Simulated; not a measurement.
# Calculations on TaN

## 1. Relaxation

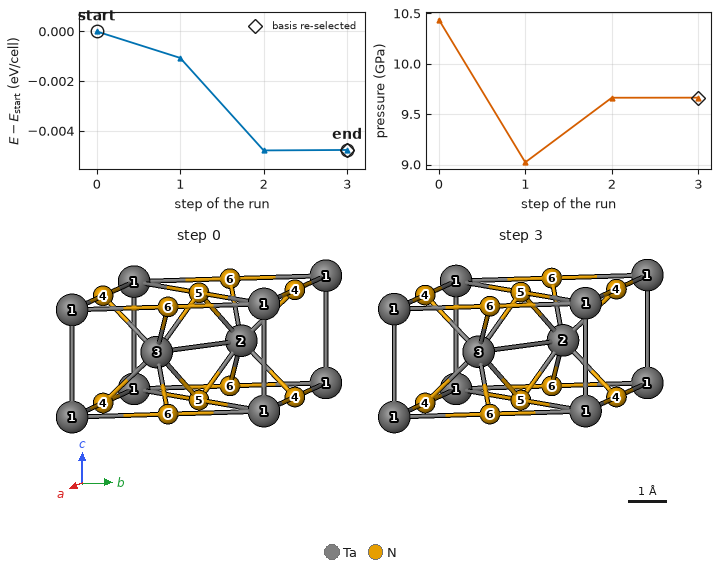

First and last geometry of a relaxation of a crystal of TaN (set up in P6/mmm), with the history of the run. The picture is a ball-and-stick view of the cell of the calculation, seen slightly off an axis.

Case: volume × 0.97, shape and atoms relaxed.

These are results of DFT r2SCAN, scalar-relativistic, plane waves, PAW, not measurements.

Input
```yaml
crystal:
  lattice:
    - [5.1869243306, 0.0, 0.0]
    - [-2.5934621653, 4.4920082378, 0.0]
    - [0.0, 0.0, 2.874843897]
  atoms:
    - { symbol: Ta, position: [0.0, 0.0, 0.0] }
    - { symbol: Ta, position: [0.3333333333, 0.6666666667, 0.5] }
    - { symbol: Ta, position: [0.6666666667, 0.3333333333, 0.5] }
    - { symbol: "N", position: [0.5, 0.0, 0.0] }
    - { symbol: "N", position: [0.5, 0.5, 0.0] }
    - { symbol: "N", position: [0.0, 0.5, 0.0] }
basis:
  ecutwfc: 500
kpoints:
  mp_grid: { grid: [9, 9, 12] }
hamiltonian:
  xc: r2scan
scf:
  occupations: { method: gaussian, width: 0.1 }
output:
  forces: true
  stress: true
  eigenvalues: true
relax:
  adjacent_minimum: "off"
  f_tol: 0.01
  max_steps: 30
  cell: { stress_tol: 0.1, fix: [volume] }
```

Launched with:
```bash
dft run input.yaml --threads 1 --pin off --max-ram 2560MiB --backend cpu --events-out ev --progress --plain --runs-dir out
```

### Did the run converge, and what did it change?

It converged. No atom moves by more than 0.005 Å relative to the cell. The drawn cell changes at constant volume: a = b 5.187 → 5.172 Å (−0.3 %), c 2.875 → 2.891 Å (+0.6 %). Some distances before and after: Ta1–Ta1 2.875 → 2.891 Å, Ta2–Ta3 2.995 → 2.986 Å, Ta1–N4 2.593 → 2.586 Å, Ta1–Ta2 3.322 → 3.318 Å. The space group stays P6/mmm (No. 191). The energy falls by 4.8 meV per cell of the calculation in 2 accepted moves (3 points after the start). All forces vanish by symmetry, so only the cell relaxes. Pressure: 10.44 GPa at the start and 9.66 GPa at the end. The SCF was repeated once at an unchanged geometry on a basis and grid sized afresh for the cell, which shifted the energy by less than 0.05 meV per cell of the calculation at most. The run took 110 s on 1 thread of Arm Neoverse V1 (shared host), peak memory 0.63 GiB.

## 2. Relaxation

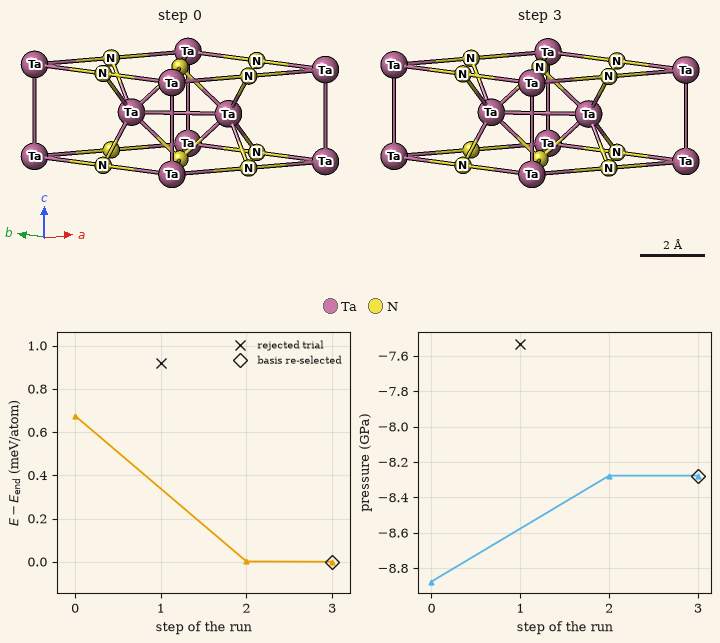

First and last geometry of a relaxation of a crystal of TaN (set up in P6/mmm), with the history of the run. The picture is a ball-and-stick view of the cell of the calculation, seen from a free direction.

Case: volume × 1.03, shape and atoms relaxed.

The calculation used DFT r2SCAN, scalar-relativistic, plane waves, PAW.

Input
```yaml
crystal:
  lattice:
    - [5.2917389202, 0.0, 0.0]
    - [-2.6458694601, 4.5827803351, 0.0]
    - [0.0, 0.0, 2.9329372032]
  atoms:
    - { symbol: Ta, position: [0.0, 0.0, 0.0] }
    - { symbol: Ta, position: [0.3333333333, 0.6666666667, 0.5] }
    - { symbol: Ta, position: [0.6666666667, 0.3333333333, 0.5] }
    - { symbol: "N", position: [0.5, 0.0, 0.0] }
    - { symbol: "N", position: [0.5, 0.5, 0.0] }
    - { symbol: "N", position: [0.0, 0.5, 0.0] }
basis:
  ecutwfc: 500
kpoints:
  mp_grid: { grid: [9, 9, 12] }
hamiltonian:
  xc: r2scan
scf:
  occupations: { method: gaussian, width: 0.1 }
output:
  forces: true
  stress: true
  eigenvalues: true
relax:
  adjacent_minimum: "off"
  f_tol: 0.01
  max_steps: 30
  cell: { stress_tol: 0.1, fix: [volume] }
```

Run as
```bash
dft run input.yaml --threads 1 --pin off --max-ram 2560MiB --backend cpu --events-out ev --progress --plain --runs-dir out
```

**Did the run converge, and what did it change?**

It converged. Over 1 accepted move (3 points after the start) the energy falls by 0.7 meV per atom. All forces vanish by symmetry, so only the cell relaxes. The pressure goes from −8.88 to −8.28 GPa. The line search rejected the trial step at point 1 of the run, counted from 0. At 1 point the geometry stayed and the basis and grid were re-selected for the new cell (energy shift of less than 0.05 meV per atom at most each time). The atoms keep their places relative to the cell (all moves are under 0.005 Å). The drawn cell changes at constant volume: a = b 5.292 → 5.305 Å (+0.3 %), c 2.933 → 2.918 Å (−0.5 %). Some distances before and after: Ta1–Ta1 2.933 → 2.918 Å, Ta2–Ta3 3.055 → 3.063 Å, Ta1–N4 2.646 → 2.653 Å. The space group stays P6/mmm (No. 191). Cost: 110 s on 1 thread of Arm Neoverse V1, on a shared host, peak memory 0.63 GiB.

## 3. A change

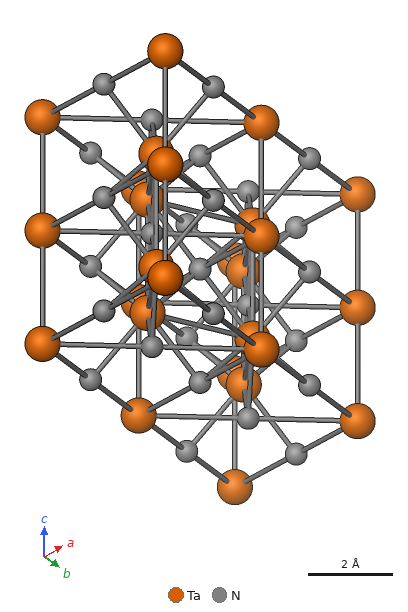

Reference structure: a crystal of TaN (set up in P6/mmm). The picture is a ball-and-stick view of the cell of the calculation, repeated 1 × 2 × 2 with one cell outlined, seen from a free direction.

Method: DFT r2SCAN, scalar-relativistic, plane waves, PAW. Settings: plane-wave cutoff 500 eV; k-point mesh 9 × 9 × 12; occupations gaussian; smearing width 0.1 eV; no spin polarisation.

Change: The volume is changed by +6.0 %. The cell's shape and the atoms are relaxed at that volume.

> Predict the response.

The volume changes by +6.0 %, with a = b 5.240 → 5.370 Å (+2.5 %), c 2.904 → 2.931 Å (+0.9 %). The atoms keep their places relative to the cell (all moves are under 0.005 Å). Among the bonded contacts that change: Ta–Ta 3.025 → 3.100 Å, N–Ta 2.620 → 2.685 Å, N–Ta 2.097 → 2.133 Å, Ta–Ta 2.904 → 2.931 Å. The space group stays P6/mmm (No. 191). It costs 34.7 meV per atom. The pressure goes from 0.0 to −15.4 GPa.

The changed structure in the same view:

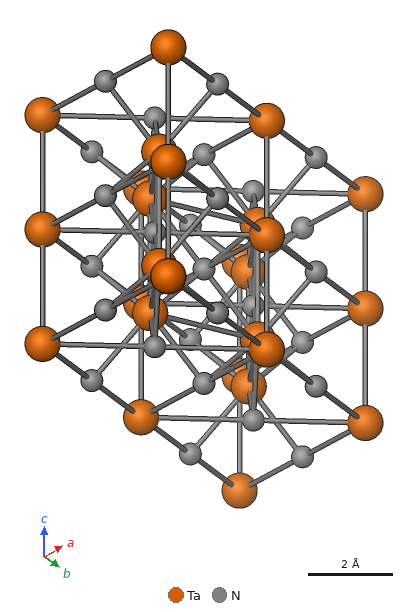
